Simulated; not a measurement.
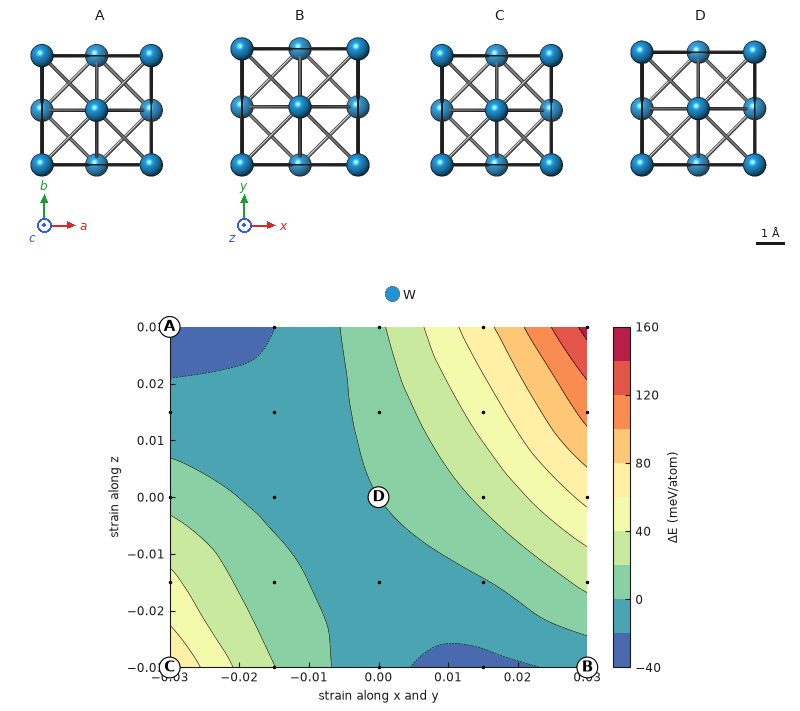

Crystalline W (Fm-3m): the cell is strained equally along x and y and separately along z, with the atoms kept at their fractional coordinates. x, y and z are the Cartesian axes of the input. The map is interpolated between the computed points (dots). The lettered frames are marked on it. Style: ball-and-stick. Shown: the conventional cell (4 times the calculation's cell), along the c axis. Lengths and directions refer to the drawn axes.

These are results of DFT PBE, scalar-relativistic, plane waves, PAW, not measurements. (plane-wave cutoff 420 eV; k-point mesh 20 × 20 × 20; occupations methfessel paxton; smearing width 0.2 eV; no spin polarisation). Energies (free energies at the smearing named) are counted from the cell as listed in its source, which wasn't relaxed.

**Describe the energy landscape.**

In pairs of (strain along x and y; strain along z): the lowest computed point lies at (−0.030, 0.030) (−33.1 meV/atom), the highest at (0.030, 0.030) (146.4 meV/atom). It lies on the edge of the grid, so the true minimum may be outside the range scanned. The pressure runs from −24.0 GPa at (0.030, 0.030) to 24.0 GPa at (−0.030, −0.030). The frames lie at A (−0.030, 0.030): −33.1 meV/atom, B (0.030, −0.030): −15.2 meV/atom, C (−0.030, −0.030): 78.5 meV/atom, D (0.000, 0.000): 0.0 meV/atom.

Time and hardware: 25 of the runs behind this (PBE single point) took 1.1 to 4.7 s of wall time each (median 3.4 s), on one thread of Intel Xeon 6975P-C (Granite Rapids). Launch command: `dft run input.yaml --threads 1 --pin off --max-ram 2560MiB --backend cpu --events-out ev --progress --plain --runs-dir out`. The hosts were shared, so the times are rough. The program was a development build.
